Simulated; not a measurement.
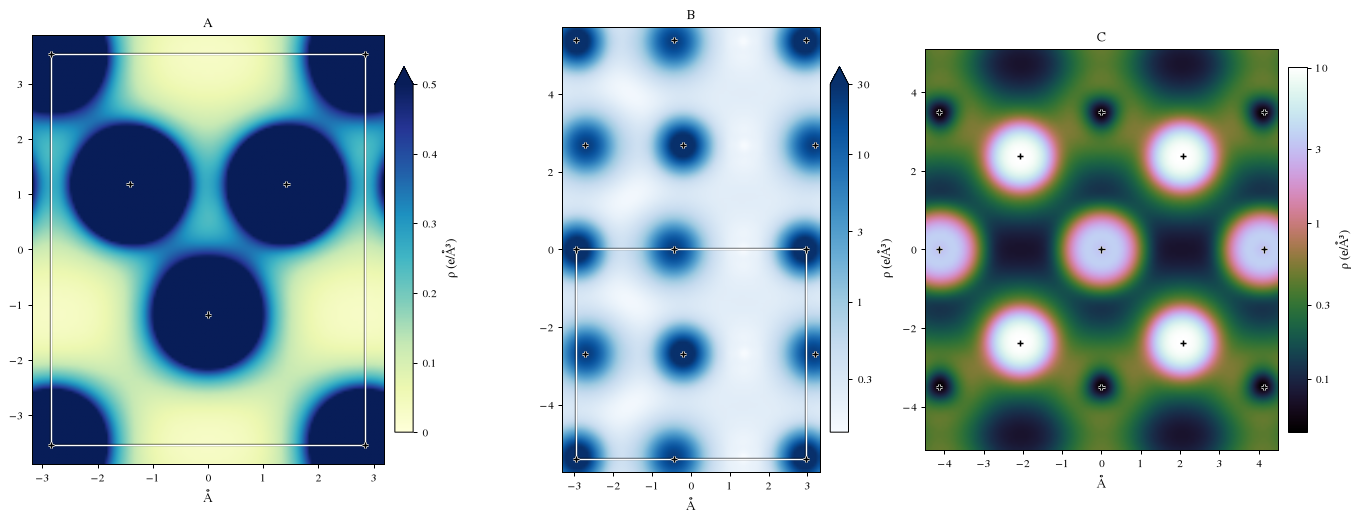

The valence electron density of 3 systems, each on a plane through atoms (crosses mark nuclei in the plane).

Computed with an electronic-structure code, DFT PBEsol, scalar-relativistic, plane waves, PAW.

System 1: SbPd, the (110) plane of the conventional cell. Space group P6₃/mmc; changed on purpose from its base cell (strain along c alone, the other axes held, atoms relaxed: +2.0 %); computed pressure about −2 GPa in this cell.

```xyz
4
Lattice="4.0879 0.0000 0.0000 -2.0439 3.5402 0.0000 0.0000 0.0000 5.6828" Properties=species:S:1:pos:R:3 pbc="T T T"
Sb    0.0000    2.3602    1.4207
Sb    2.0440    1.1801    4.2621
Pd    0.0000    0.0000    0.0000
Pd    0.0000    0.0000    2.8414
```

System 2: Cu2Sb, the (11̄0) plane of the conventional cell. Space group P4/nmm; changed on purpose from its base cell (volume × 0.91, shape and atoms relaxed); computed pressure about 13 GPa in this cell; computed without spin polarisation.

```cif
data_structure
_symmetry_space_group_name_H-M 'P 1'
_symmetry_Int_Tables_number 1
_cell_length_a 3.8105
_cell_length_b 3.8105
_cell_length_c 5.9306
_cell_angle_alpha 90.000
_cell_angle_beta 90.000
_cell_angle_gamma 90.000
_cell_volume 86.11
loop_
_atom_site_label
_atom_site_type_symbol
_atom_site_fract_x
_atom_site_fract_y
_atom_site_fract_z
_atom_site_occupancy
Cu1 Cu 0.00000 0.00000 0.00000 1
Cu2 Cu 0.50000 0.50000 0.00000 1
Cu3 Cu 0.50000 0.00000 0.26746 1
Cu4 Cu 0.00000 0.50000 0.73254 1
Sb1 Sb 0.50000 0.00000 0.69255 1
Sb2 Sb 0.00000 0.50000 0.30745 1
```

System 3: YSi2Ru2, the (010) plane of the conventional cell. Space group I4/mmm; computed without spin polarisation.

```yaml
crystal:
  lattice:
    - [4.13604, 0.00000, 0.00000]
    - [0.00000, 4.13604, 0.00000]
    - [0.00000, 0.00000, 9.50659]
  atoms:
    - { symbol: Y, position: [0.00000, 0.00000, 0.00000] }
    - { symbol: Y, position: [0.50000, 0.50000, 0.50000] }
    - { symbol: Si, position: [0.00000, 0.00000, 0.36861] }
    - { symbol: Si, position: [0.50000, 0.50000, 0.86861] }
    - { symbol: Si, position: [0.00000, 0.00000, 0.63139] }
    - { symbol: Si, position: [0.50000, 0.50000, 0.13139] }
    - { symbol: Ru, position: [0.00000, 0.50000, 0.25000] }
    - { symbol: Ru, position: [0.50000, 0.00000, 0.75000] }
    - { symbol: Ru, position: [0.50000, 0.00000, 0.25000] }
    - { symbol: Ru, position: [0.00000, 0.50000, 0.75000] }
```

Question: Which map belongs to which system?

Answer: Panel A is system 1, SbPd: the plane holds Sb and Pd. Sb–Pd (2.75 Å): ρ at the midpoint is about 0.35 e/Å³. Panel B is system 2, Cu2Sb: the plane holds Cu and Sb. Cu–Sb (2.52 Å): ρ is about 0.43 e/Å³ halfway. Panel C is system 3, YSi2Ru2: the plane holds Y, Si and Ru. Si–Ru (2.36 Å): ρ is about 0.6 e/Å³ halfway.

Wall time of the runs: PBEsol single point (4 atoms), 24 s; PBEsol fixed-volume relaxation (6 atoms), 2.3 min; PBEsol cell relaxation (5 atoms), 2.3 min. They ran on one thread of Arm Neoverse V1. Launch command: `dft run input.yaml --threads 1 --pin off --max-ram 2560MiB --backend cpu --events-out ev --progress --plain --runs-dir out`. The times give a sense of scale, and aren't a controlled comparison. The hosts were shared, and the program was a development build.
